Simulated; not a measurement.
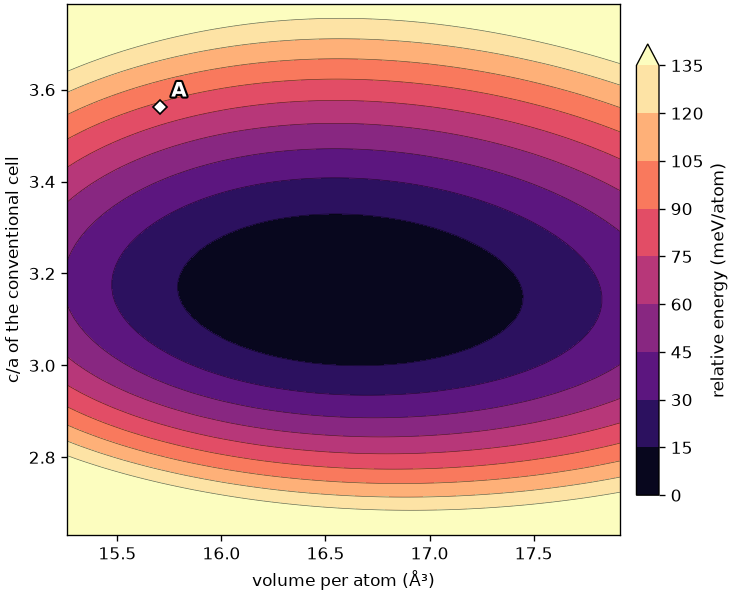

Ti₃Al (P-6m2, No. 187; 4 atoms in the cell). The energy is mapped over volume and the cell's shape. The first coordinate is: volume per atom; the second: c/a of the conventional cell. Nothing is relaxed (fractional coordinates fixed). Grid: 7 × 7 points. Points are written as (first, second). Energies: meV/atom, counted from the lowest grid point. These are results of an electronic-structure code, DFT PBEsol, scalar-relativistic, plane waves, PAW, not measurements. Settings: cutoff 520 eV, k-mesh 18×18×6 in the order of the run's cell vectors, gaussian smearing 0.15 eV, no spin polarisation.

The picture shows filled contours, one colour for all values above the top of the scale, the point A. Between grid points the surface is interpolated.

> Which way does the force act at A, and how strong is it?

A, at (15.70 Å³, 3.563), is not a stationary point. The computed force is 40 meV/atom for each Å³ towards larger values of volume per atom and 300 meV/atom for each unit towards smaller values of c/a of the conventional cell.

PAW datasets: the set soft_1.

Timing: the run behind this (4 atoms in its input) took 24 min of wall time on 2 threads of Arm Neoverse N1. The command was `dft run input.yaml --threads 2 --pin off --max-ram 4096MiB --backend cpu --events-out ev --progress --plain --runs-dir out`. The host was shared, and the program was a development build.
